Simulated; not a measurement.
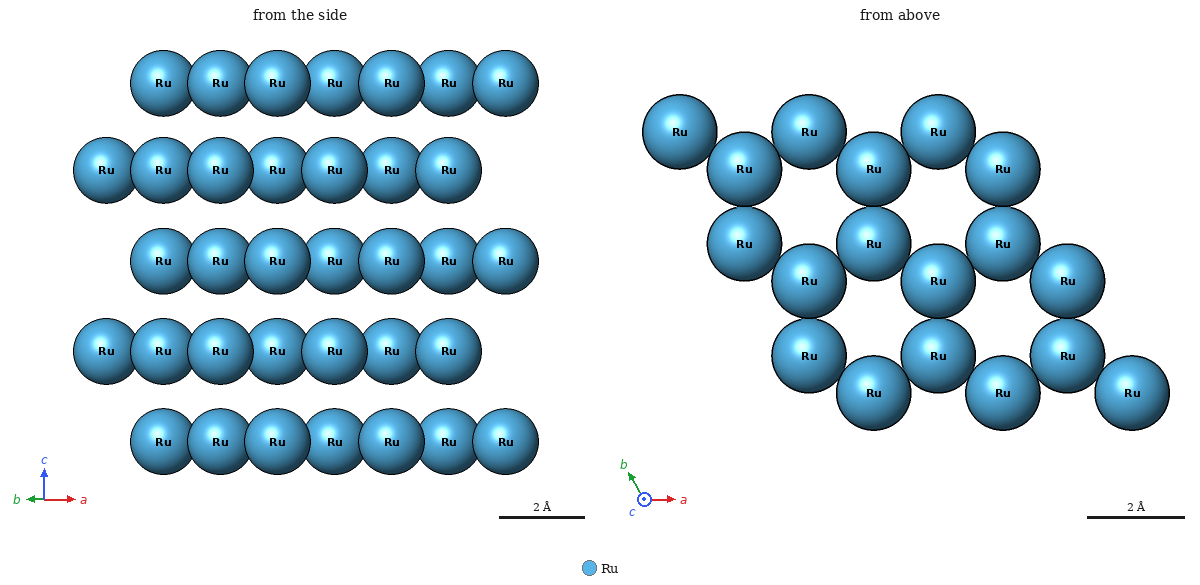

A spheres-only picture of a periodic slab, seen from the side and from above. The surface normal points up in side views; the vacuum is left out. 3×3 cells are drawn in the plane, with atoms at the edges repeated.

The cell holds 5 Ru. The slab was cut from bulk Ru (P6_3/mmc).

**How far does the slab extend along the normal?**

About 8 Å from the lowest to the highest atom.

**Give the sequence of planes from the top.**

Five planes: Ru / Ru / Ru / Ru / Ru.

**Along which plane was the crystal cut?**

(0 0 1).

Computational set-up: DFT PBEsol, scalar-relativistic, plane waves, PAW, plane-wave cutoff 420 eV, 12×12×1 k-mesh, Gaussian smearing of 0.1 eV, no spin polarisation.

**Predict the work functions of both surfaces.**

5.13 eV at the top and 5.20 eV at the bottom.

The model was built from a structure based on an entry of the Crystallography Open Database, from which, or from its relaxed cell, a slab was cut. The atoms were relaxed in a fixed cell with the program, DFT PBEsol, scalar-relativistic, plane waves, PAW, but for two held in place.

Some atoms or directions were held in place while the rest relaxed, and force components of up to 0.7 eV/Å remain.

A run of the PBEsol relaxation behind this (5 atoms in its input) needed 23 s (wall time) on 2 threads of Arm Neoverse V2, with a peak memory of 0.43 GiB. Launch command: `dft run input.yaml --threads 2 --pin off --max-ram 5120MiB --backend cpu --events-out ev --progress --plain --runs-dir out`. The host was shared, and the program was a development build.
